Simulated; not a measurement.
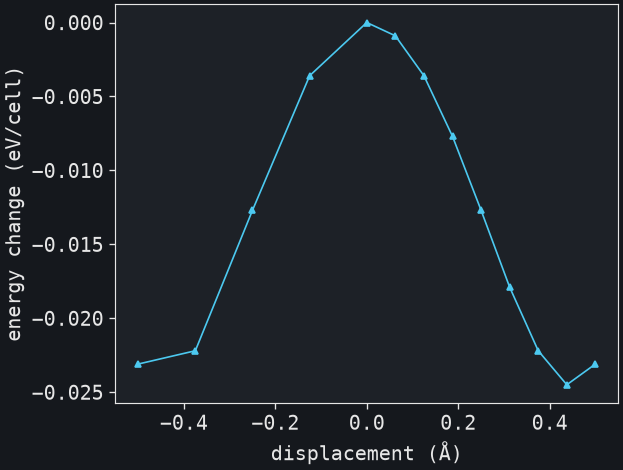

The figure shows the energy change against displacement.

Calculation: all atoms of one element of a crystal moved along a line, all else fixed, by plane-wave density functional theory with PAW datasets, free energies less that of the undisturbed cell, pressure positive in compression; scalar-relativistic. Level: r2SCAN, no spin polarisation.

Q: For which of these solids was it computed?
A. YSb, Fm-3m (No. 225), 29.6 Å³/atom, moved element Y, direction [0.70711, 0.70711, 0.0]
B. TeRh, P6_3/mmc (No. 194), 19.5 Å³/atom, moved element Rh, direction [0.70711, -0.70711, 0.0]
C. TlF, Fmmm (No. 69), 21.6 Å³/atom, moved element F, direction [0.0, 0.0, 1.0]

A: C, TlF: energy change from −0.0245 eV/cell to 0.0000 eV/cell. The others give: TeRh, energy change from 0.0000 eV/cell to 0.0552 eV/cell; YSb, energy change from 0.0000 eV/cell to 0.0247 eV/cell.

For TeRh, limits of the calculation: reference crystal is not relaxed.

For TlF, limits of the calculation: reference crystal is not relaxed.

For YSb, limits of the calculation: reference crystal is not relaxed.

Timing: 17 of the runs behind this (r2SCAN single point; inputs of 2 to 4 atoms) took 9.3 s to 4.2 min of wall time each (median 14 s), on one thread of Arm Neoverse V1 or Arm Neoverse V2. The hosts were shared with other jobs. The program was a development build.
